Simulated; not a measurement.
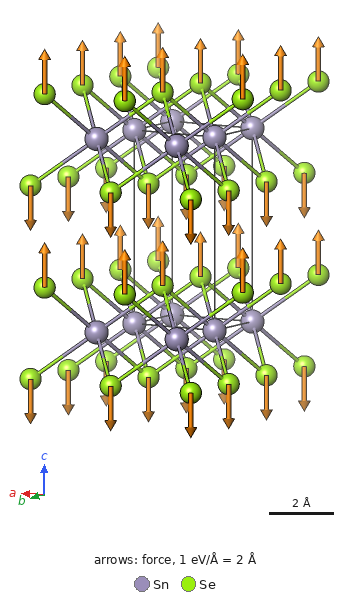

Starting geometry of solid SnSe$_{2}$ (set up in P-3m1) (coarse preliminary run) with the computed forces as orange arrows. Style: ball-and-stick. Shown: the cell of the calculation, repeated 1 × 2 × 1 with one cell outlined, from a free direction.

Level of theory: DFT PBE+D3(BJ), scalar-relativistic, plane waves, PAW.

The input:
```yaml
crystal:
  lattice:
    - [3.8109987816, 0.0, 0.0]
    - [-1.9054993908, 3.3004217586, 0.0]
    - [0.0, 0.0, 6.137]
  atoms:
    - { symbol: Sn, position: [0.0, 0.0, 0.0] }
    - { symbol: Se, position: [0.3333333333, 0.6666666667, 0.25] }
    - { symbol: Se, position: [0.6666666667, 0.3333333333, 0.75] }
basis:
  ecutwfc: 420
kpoints:
  mp_grid: { grid: [6, 6, 4] }
hamiltonian:
  xc: pbe
  dispersion: d3bj
scf:
  occupations: { method: gaussian, width: 0.1 }
output:
  forces: true
  stress: true
  eigenvalues: true
relax:
  adjacent_minimum: "off"
  f_tol: 0.05
  max_steps: 80
  cell: { stress_tol: 0.5 }
```

Command:
```bash
dft run input.yaml --threads 4 --pin off --max-ram 12288MiB --backend cpu --events-out ev --progress --plain --runs-dir out
```

> Is this structure relaxed? If not, where do the atoms go?

It isn't relaxed: the largest force vector, on Se atoms, is 0.72 eV/Å. The atoms end up moving mostly along the starting forces (cosine between the two patterns 1.00). The largest moves relative to the cell, 0.088 Å, are those of Se2 and Se3. Se2 goes along +c. Sn stays in place. The drawn cell changes as follows: a = b 3.811 → 3.840 Å (+0.8 %), c 6.137 → 6.023 Å (−1.9 %); the volume changes by −0.3 %. Some distances before and after: Sn1–Se2 2.682 → 2.731 Å. The space group stays P-3m1 (No. 164). After 2 accepted moves (4 points after the start) the energy has fallen by 18.2 meV per atom. Largest force component: 0.72 eV/Å at the start, 0.014 eV/Å at the end. The pressure goes from 2.99 to −0.04 GPa. The line search rejected the trial step at point 1 of the run, counted from 0. At 1 point the geometry stayed and the basis and grid were re-selected for the new cell (energy shift of less than 0.05 meV per atom at most each time).

A run of the PBE+D3(BJ) cell relaxation behind this (3 atoms in its input) took 2.5 s of wall time on 4 threads of Intel Xeon 6975P-C (Granite Rapids), with a peak memory of 0.49 GiB. The host was shared, so the time is rough. The program was a development build.
